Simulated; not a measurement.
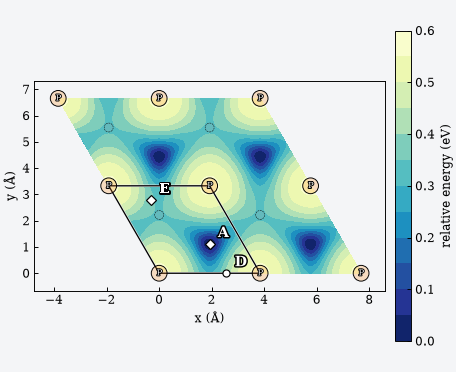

Mg on an AlP(111) slab cut from the F-43m phase, its upper half relaxed before the scan (16 atoms of substrate and one adsorbate in a 2 × 2 cell). 
- Mg is moved over the surface cell; relaxed at each place: the height of the adsorbate's atoms; substrate rigid; the origin of the map has the adsorbate above P9.
- Places are given modulo a cell vector. The map is drawn in real space over the plane of the surface.
- The grid has 6 × 6 points; 10 points were computed and 26 follow by symmetry.
- Places are given in fractions of the 1 × 1 surface cell.
- Energies: eV, counted from the lowest grid point.
- Computed with DFT LDA, scalar-relativistic, plane waves, PAW. Settings: cutoff 420 eV, k-mesh 6×6×1, gaussian smearing 0.05 eV, no spin polarisation.

In the figure: filled contours, labelled circles for the atoms of the top layer and small ones for the second layer, the outline of one cell of the 2 × 2 shown, lettered points. Between grid points the surface is interpolated.

> Is D the lowest point of the computed grid?

No. D lies 0.409 eV above the lowest grid point, which is at a threefold hollow, (4/6, 2/6) of the cell vectors.

> What kind of point is each of A, D: minimum, saddle, maximum or slope?

A: minimum; D: on a slope. (In these two coordinates alone; a stationary point may lie a little off the grid point.)

> Rank the lettered points by energy, lowest first.

A (0.000 eV), E (0.362 eV), D (0.409 eV).

PAW datasets: the set soft_1.

Cost: the run behind this (17 atoms in its input) took 13 min of wall time on one thread of AMD EPYC 9R45 (Zen 5). Launch command: `dft run input.yaml --threads 1 --pin off --max-ram 3072MiB --backend cpu --events-out ev --progress --plain --runs-dir out`. The host was shared, and the program was a development build.
